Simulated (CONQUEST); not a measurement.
Geometry relaxation of LaSe (part 1 of 2)

System: LaSe (4 atoms in the cell).
Method: Kohn-Sham DFT of a periodic cell, LDA-PZ, PseudoDojo NC PBEsol, no spin polarisation (CONQUEST 1.3).

The structure derives from an entry of the Crystallography Open Database.

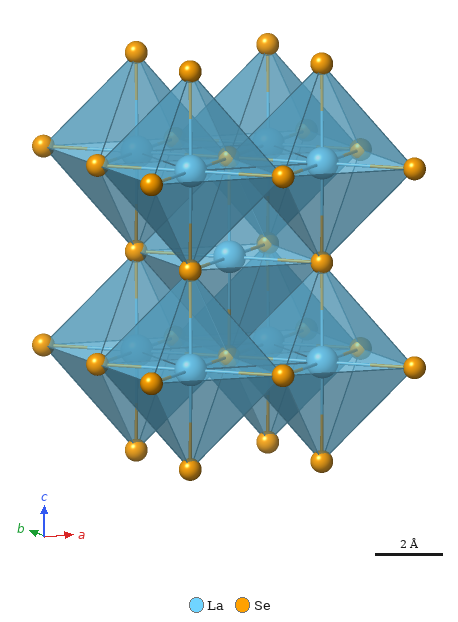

The input geometry (polyhedral view of the cell of the calculation, seen slightly off an axis; polyhedra are completed across the faces of the cell).

## Input file
```
IO.Title LaSe
IO.Coordinates coords.dat
IO.FractionalAtomicCoords F
IO.Iprint 2
IO.Iprint_init 1
General.NumberOfSpecies 2
General.PseudopotentialType hamann
General.FunctionalType 1
General.DifferentFunctional T
AtomMove.TypeOfRun cg
AtomMove.FullStress T
Grid.GridCutoff 100
DM.SolutionMethod diagon
Diag.MPMesh T
Diag.GammaCentred T
Diag.MPMeshX 6
Diag.MPMeshY 6
Diag.MPMeshZ 5
Diag.kT 0.00734986
minE.SCTolerance 1e-6
SC.MaxIters 100
IO.AtomChargeOutput T
SC.MaxPulay 3
General.NeutralAtomProjector T
General.PartitionMethod Hilbert
AtomMove.NumSteps 30
AtomMove.WriteExtXYZ T
AtomMove.OutputFreq 1
AtomMove.WriteXSF F
AtomMove.MaxForceTol 5e-4
AtomMove.CGLineMin backtrack
IO.DumpChargeDensity T
IO.DumpTotPot T
%block ChemicalSpeciesLabel
1 138.910 La
2 78.960 Se
%endblock
```

Machine: 1 thread of Intel Xeon (Sapphire Rapids), 16 GiB of memory available, shared host.

Run as:
```bash
Conquest
```

## Log
```
Simulation cell dimensions:     8.0976 a0 x     8.0976 a0 x    11.4517 a0

      Atomic coordinates (a0)
         Atom         X         Y         Z  Species
            1    0.0029    8.0687    0.0039        1
            2    4.0517    4.0199    5.7297        1
            3    4.0331    4.0600   11.4439        2
            4    8.0819    0.0112    5.7180        2

         Monkhorst-Pack mesh:   6 x   6 x   5 gamma-centred
        This calculation includes non-local pseudopotentials,
         with a maximum core radius of      7.86147460

    Job title: LaSe
    Job to be run: CG atomic relaxation

    Ground state search:
      Support functions represented with PAO basis
      1:1 PAO to SF mapping
      Non-spin-polarised electrons
      Solving for the K matrix using diagonalisation
      Using Fermi-Dirac smearing

    Integration grid size:     40 x   40 x   60

    Integration grid spacing:  0.202 a0 x 0.202 a0 x 0.191 a0

    Number of species:  2
    --------------------------------------------------------
    |   #  mass (au)  Charge (e)  SF Rad (a0)  NSF  Label  |
    --------------------------------------------------------
    |   1    138.910      11.000        8.098   10  La     |
    |   2     78.960      16.000        6.681    9  Se     |
    --------------------------------------------------------
          SCF tolerance:                 0.00000100
          SCF iterations:               100

    The functional used will be LDA PZ81

           radial cut-off to be used is taken to be max PAO cut-off radius for this species:    7.861475

           greatest ang. mom. for making density from PAOs:  2

           radial cut-off to be used is taken to be max PAO cut-off radius for this species:    6.366323

           greatest ang. mom. for making density from PAOs:  2
    Minimum blocs/proc is     1500. Maximum blocs/proc is     1500
    set_atom_dens: In set_atomic_density, electrons :      54.000000000000
 matrix_size & matrix_size_padH =           38          38

    Screened ion int: energy:    -233.858117739165 Ha

    cg_run: starting relaxation with backtracking line minimisation
    cg_run: Tolerance:   0.0005 Ha/a0 Maximum steps:   30
      PulayMixSC: Starting Pulay mixing, A_up =  0.500 A_dn =  0.500
      PulayMixSC: Spin non-polarised calculation.
          Harris-Foulkes Energy            :      -312.368845162786272 Ha
          Free Energy (E-TS)               :      -312.376918870703548 Ha
      PulayMixSC: Pulay iteration     1 residual:              0.11297E-02
          Harris-Foulkes Energy            :      -312.357939636519291 Ha
          Free Energy (E-TS)               :      -312.366133253127487 Ha
      PulayMixSC: Pulay iteration     2 residual:              0.35188E-03
          Harris-Foulkes Energy            :      -312.357569661108357 Ha
          Free Energy (E-TS)               :      -312.365694452434582 Ha
      PulayMixSC: Pulay iteration     3 residual:              0.15454E-03
          Harris-Foulkes Energy            :      -312.357516547269654 Ha
          Free Energy (E-TS)               :      -312.365608123828054 Ha
      PulayMixSC: Pulay iteration     4 residual:              0.37474E-05
          Harris-Foulkes Energy            :      -312.357516141600513 Ha
          Free Energy (E-TS)               :      -312.365608127783162 Ha
      PulayMixSC: Pulay iteration     5 residual:              0.16955E-05
          Harris-Foulkes Energy            :      -312.357515330487217 Ha
          Free Energy (E-TS)               :      -312.365607963442756 Ha
      PulayMixSC: Pulay iteration     6 residual:              0.27679E-06
      PulayMixSC: Reached SCF tolerance of  0.27679E-06 after      6 iterations
      | Number of electrons      =        54.000084
      | GS Energy as E-(1/2)TS   =      -312.361561646964958 Ha
      | Free Energy as E-TS      =      -312.365607963442756 Ha
      |* Harris-Foulkes energy   =      -312.357515330487217 Ha
      |* DFT total energy        =      -312.357515329452212 Ha

      force: Forces on atoms (Ha/a0)
      force:  Atom   X              Y              Z
      force:     1  -0.0014738398   0.0030852786  -0.0009068336
      force:     2  -0.0014738398   0.0030852786  -0.0009068336
      force:     3   0.0014996069  -0.0032194187   0.0008912880
      force:     4   0.0014996069  -0.0032194188   0.0008912880

      force: Maximum force :        0.00321942(Ha/a0) on atom         4 in y direction
      force: Force Residual:        0.00360009 Ha/a0
      force: Total stress:         -2.56558294     0.02507253    -0.00019584 GPa
                             0.02507253    -2.56496583     0.00147901
                            -0.00019584     0.00147901    -2.29240489
      force: Average pressure:      2.47431788 GPa

      get_E_and_F: Change in energy during last step of electronic optimisation:  0.81111E-06

    GeomOpt - Iter:    0 MaxF:   0.00321942 Ha/a0 E:    -312.35751533 Ha dE:     0.00000000 Ha

    cg_run: gamma =   0.00000000
      back_lm: Initial energy is      -312.357515 Ha
      PulayMixSC: Starting Pulay mixing, A_up =  0.500 A_dn =  0.500
      PulayMixSC: Spin non-polarised calculation.
          Harris-Foulkes Energy            :      -312.357565641802694 Ha
          Free Energy (E-TS)               :      -312.365655946321283 Ha
      PulayMixSC: Pulay iteration     1 residual:              0.37659E-05
          Harris-Foulkes Energy            :      -312.357565480326457 Ha
          Free Energy (E-TS)               :      -312.365655863033169 Ha
      PulayMixSC: Pulay iteration     2 residual:              0.14367E-05
          Harris-Foulkes Energy            :      -312.357565294862184 Ha
          Free Energy (E-TS)               :      -312.365655635598955 Ha
      PulayMixSC: Pulay iteration     3 residual:              0.28427E-06
      PulayMixSC: Reached SCF tolerance of  0.28427E-06 after      3 iterations
      | Number of electrons      =        54.000071
      | GS Energy as E-(1/2)TS   =      -312.361610465230569 Ha
      | Free Energy as E-TS      =      -312.365655635598955 Ha
      |* Harris-Foulkes energy   =      -312.357565294862184 Ha
      |* DFT total energy        =      -312.357565294378446 Ha
      get_E_and_F: Change in energy during last step of electronic optimisation:  0.18546E-06

      force: Forces on atoms (Ha/a0)
      force:  Atom   X              Y              Z
      force:     1  -0.0008958048   0.0019423915  -0.0005648740
      force:     2  -0.0008958048   0.0019423915  -0.0005648740
      force:     3   0.0004386624  -0.0009673814   0.0002517758
      force:     4   0.0004386624  -0.0009673815   0.0002517758

      force: Maximum force :        0.00194239(Ha/a0) on atom         2 in y direction
      force: Force Residual:        0.00174443 Ha/a0
      force: Total stress:      -1225.98236156     0.00635207     0.00053662 GPa
                             0.00634469 -1225.97792787    -0.00114521
                             0.00054907    -0.00113450 -1225.70750520
      force: Average pressure:   1225.88926487 GPa

      back_lm: Exit after    1 iterations with energy      -312.357565 Ha

      Simulation cell dimensions:     8.0976 a0 x     8.0976 a0 x    11.4517 a0

      Atomic coordinates (a0)
         Atom         X         Y         Z  Species
            1    0.0014    8.0718    0.0030        1
            2    4.0502    4.0230    5.7288        1
            3    4.0346    4.0568   11.4448        2
            4    8.0834    0.0080    5.7189        2

    GeomOpt - Iter:    1 MaxF:   0.00194239 Ha/a0 E:    -312.35756529 Ha dE:    -0.00004996 Ha

    Force Residual:              0.00174443 Ha/a0
    Maximum force:               0.00194239 Ha/a0
    Force tolerance:             0.00050000 Ha/a0
    Energy change:              -0.00004996 Ha
    cg_run: gamma =   0.23478994
      back_lm: Initial energy is      -312.357565 Ha
      PulayMixSC: Starting Pulay mixing, A_up =  0.500 A_dn =  0.500
      PulayMixSC: Spin non-polarised calculation.
          Harris-Foulkes Energy            :      -312.357594968447756 Ha
          Free Energy (E-TS)               :      -312.365683890443961 Ha
      PulayMixSC: Pulay iteration     1 residual:              0.26211E-05
          Harris-Foulkes Energy            :      -312.357594861722646 Ha
          Free Energy (E-TS)               :      -312.365683813058354 Ha
      PulayMixSC: Pulay iteration     2 residual:              0.99335E-06
      PulayMixSC: Reached SCF tolerance of  0.99335E-06 after      2 iterations
      | Number of electrons      =        54.000041
      | GS Energy as E-(1/2)TS   =      -312.361639337390500 Ha
      | Free Energy as E-TS      =      -312.365683813058354 Ha
      |* Harris-Foulkes energy   =      -312.357594861722646 Ha
      |* DFT total energy        =      -312.357594852280897 Ha
      get_E_and_F: Change in energy during last step of electronic optimisation:  0.10673E-06

      force: Forces on atoms (Ha/a0)
      force:  Atom   X              Y              Z
      force:     1  -0.0008165840   0.0017718300  -0.0005172570
      force:     2  -0.0008165840   0.0017718300  -0.0005172570
      force:     3   0.0005267479  -0.0011569503   0.0003082251
      force:     4   0.0005267479  -0.0011569503   0.0003082251

      force: Maximum force :        0.00177183(Ha/a0) on atom         2 in y direction
      force: Force Residual:        0.00170070 Ha/a0
      force: Total stress:      -1225.98002703     0.00464977     0.00041760 GPa
                             0.00464544 -1225.97654006    -0.00089838
                             0.00042893    -0.00089203 -1225.70753839
      force: Average pressure:   1225.88803516 GPa

      back_lm: Exit after    1 iterations with energy      -312.357595 Ha

      Simulation cell dimensions:     8.0976 a0 x     8.0976 a0 x    11.4517 a0

      Atomic coordinates (a0)
         Atom         X         Y         Z  Species
            1    0.0002    8.0744    0.0022        1
            2    4.0490    4.0256    5.7281        1
            3    4.0354    4.0551   11.4452        2
            4    8.0842    0.0063    5.7194        2

    GeomOpt - Iter:    2 MaxF:   0.00177183 Ha/a0 E:    -312.35759486 Ha dE:    -0.00002957 Ha

    Force Residual:              0.00170070 Ha/a0
    Maximum force:               0.00177183 Ha/a0
    Force tolerance:             0.00050000 Ha/a0
    Energy change:              -0.00002957 Ha
    cg_run: gamma =   0.95048855
      back_lm: Initial energy is      -312.357595 Ha
      PulayMixSC: Starting Pulay mixing, A_up =  0.500 A_dn =  0.500
      PulayMixSC: Spin non-polarised calculation.
          Harris-Foulkes Energy            :      -312.357634850479883 Ha
          Free Energy (E-TS)               :      -312.365721857722519 Ha
      PulayMixSC: Pulay iteration     1 residual:              0.40139E-05
          Harris-Foulkes Energy            :      -312.357634412551931 Ha
          Free Energy (E-TS)               :      -312.365721475828309 Ha
      PulayMixSC: Pulay iteration     2 residual:              0.15599E-05
          Harris-Foulkes Energy            :      -312.357634505227338 Ha
          Free Energy (E-TS)               :      -312.365721540880202 Ha
      PulayMixSC: Pulay iteration     3 residual:              0.29741E-06
      PulayMixSC: Reached SCF tolerance of  0.29741E-06 after      3 iterations
      | Number of electrons      =        54.000070
      | GS Energy as E-(1/2)TS   =      -312.361678023053742 Ha
      | Free Energy as E-TS      =      -312.365721540880202 Ha
      |* Harris-Foulkes energy   =      -312.357634505227338 Ha
      |* DFT total energy        =      -312.357634504700172 Ha
      get_E_and_F: Change in energy during last step of electronic optimisation: -0.92675E-07

      force: Forces on atoms (Ha/a0)
      force:  Atom   X              Y              Z
      force:     1  -0.0005878808   0.0012769033  -0.0003792405
      force:     2  -0.0005878808   0.0012769033  -0.0003792405
      force:     3   0.0002866933  -0.0006364348   0.0001694195
      force:     4   0.0002866933  -0.0006364348   0.0001694195

      force: Maximum force :        0.00127690(Ha/a0) on atom         2 in y direction
      force: Force Residual:        0.00114801 Ha/a0
      force: Total stress:      -1225.97973901     0.00277393     0.00022542 GPa
                             0.00277151 -1225.97771080    -0.00053186
                             0.00023564    -0.00052976 -1225.70990405
      force: Average pressure:   1225.88911795 GPa

      back_lm: Exit after    1 iterations with energy      -312.357635 Ha

      Simulation cell dimensions:     8.0976 a0 x     8.0976 a0 x    11.4517 a0

      Atomic coordinates (a0)
         Atom         X         Y         Z  Species
            1    8.0958    8.0787    0.0009        1
            2    4.0470    4.0299    5.7268        1
            3    4.0367    4.0523   11.4460        2
            4    8.0855    0.0035    5.7201        2

    GeomOpt - Iter:    3 MaxF:   0.00127690 Ha/a0 E:    -312.35763451 Ha dE:    -0.00003964 Ha

    Force Residual:              0.00114801 Ha/a0
    Maximum force:               0.00127690 Ha/a0
    Force tolerance:             0.00050000 Ha/a0
    Energy change:              -0.00003964 Ha
    cg_run: gamma =   0.45565608
      back_lm: Initial energy is      -312.357635 Ha
      PulayMixSC: Starting Pulay mixing, A_up =  0.500 A_dn =  0.500
      PulayMixSC: Spin non-polarised calculation.
          Harris-Foulkes Energy            :      -312.357656833229612 Ha
          Free Energy (E-TS)               :      -312.365742828988743 Ha
      PulayMixSC: Pulay iteration     1 residual:              0.30682E-05
          Harris-Foulkes Energy            :      -312.357656572548592 Ha
          Free Energy (E-TS)               :      -312.365742594425058 Ha
      PulayMixSC: Pulay iteration     2 residual:              0.11628E-05
          Harris-Foulkes Energy            :      -312.357656274867395 Ha
          Free Energy (E-TS)               :      -312.365742267851203 Ha
      PulayMixSC: Pulay iteration     3 residual:              0.22883E-06
      PulayMixSC: Reached SCF tolerance of  0.22883E-06 after      3 iterations
      | Number of electrons      =        54.000071
      | GS Energy as E-(1/2)TS   =      -312.361699271359271 Ha
      | Free Energy as E-TS      =      -312.365742267851203 Ha
      |* Harris-Foulkes energy   =      -312.357656274867395 Ha
      |* DFT total energy        =      -312.357656274554131 Ha
      get_E_and_F: Change in energy during last step of electronic optimisation:  0.29768E-06

      force: Forces on atoms (Ha/a0)
      force:  Atom   X              Y              Z
      force:     1  -0.0004529668   0.0009836227  -0.0002966671
      force:     2  -0.0004529668   0.0009836227  -0.0002966671
      force:     3   0.0002228894  -0.0004976791   0.0001357165
      force:     4   0.0002228893  -0.0004976791   0.0001357165
```

Run time: the LDA-PZ relaxation behind this took 98 s of wall time on one thread of Intel Xeon Platinum 8488C (Sapphire Rapids). The machine was shared with other jobs.
